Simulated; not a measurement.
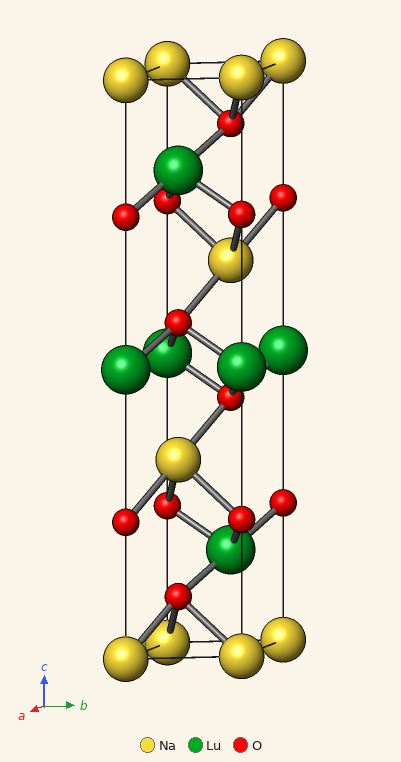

This ball-and-stick model is shown slightly off an axis. The box is the conventional unit cell; atoms on or close to its faces, edges and corners are drawn wherever they repeat.

Edges and angles: a = 3.347 Å, b = 3.347 Å, c = 16.709 Å, α = 90.00°, β = 90.00°, γ = 120.00°.

Pairs joined by sticks: Lu–O up to 2.84 Å, Na–O up to 3.02 Å (cut-off distances).

Formula?

Answer. NaLuO₂. The cell holds 3 Na, 3 Lu, 6 O, counting shared atoms by their share.

To which lattice type does it belong?

Answer. Rhombohedral (trigonal R) lattice; the crystal system is trigonal.

Which of the 230 space groups is it?

Answer. R-3m (No. 166), with Na on 3a, Lu on 3b and O on 6c.

How do the bonded atoms link up through the crystal?

Answer. With all bonds counted the structure is a three-dimensional framework. Leaving out the bonds to Na, what remains is LuO2 layers parallel to (001).

The cell started as a structure listed in the Materials Project. The geometry was optimised with DFT, PBE, plane waves, PAW.

Timing: the PBE relaxation behind this (4 atoms in its input) took 26 s on 2 threads of Arm Neoverse V1, with a peak memory of 0.4 GiB. Command: `dft run input.yaml --threads 2 --pin off --max-ram 2211MiB --backend cpu --events-out ev --progress --plain --runs-dir out`. The host was shared, and the program was a development build.
